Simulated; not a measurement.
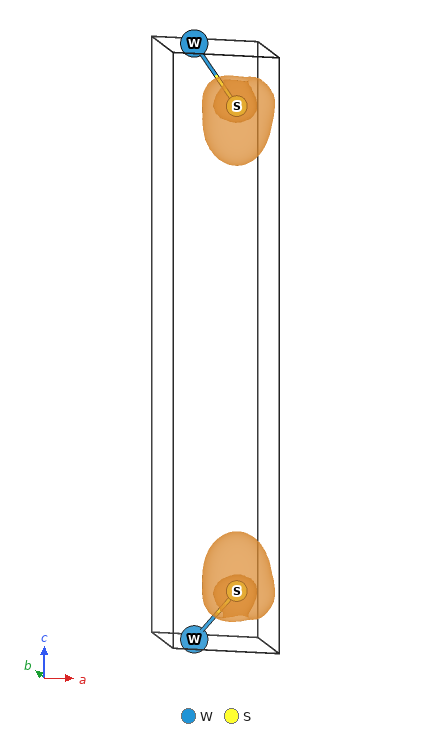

The picture shows: WS2. Isosurface of the electron localisation function at 0.75 (orange), seen slightly off an axis. Core shells and regions of very low density are left out. Sticks mark near contacts.

Space group P-6m2; a cell that goes back to a database of computed crystals (as listed there, or changed since), not necessarily the ambient phase.

Method: DFT PBE+D3(BJ), scalar-relativistic, plane waves, PAW.

In a PAW calculation such maps are meaningful between the atoms, not at the nuclei.

### Identify the bonds, lone pairs and shells in this picture.

The surface consists of two regions wrapped around S (the valence shell of each), counted in one cell of 3 atoms. Any copies at cell faces, edges or corners count once. Along the contacts the grid gives the following. W–S (2.41 Å): the ELF peaks at about 0.85 in the valence shell of S, 0.8 Å from its nucleus, and is about 0.50 at the midpoint.

### Metal or insulator at this level of theory?

It is gapped, with a Kohn–Sham gap of 1.9 eV on the k-point mesh, an upper bound to the gap of this method.

Time and hardware: a run of the PBE+D3(BJ) cell relaxation behind this (3 atoms in its input) took 11 s of wall time on 4 threads of Intel Xeon 6975P-C (Granite Rapids), with a peak memory of 0.54 GiB. The host was shared with other jobs. The program was a development build.
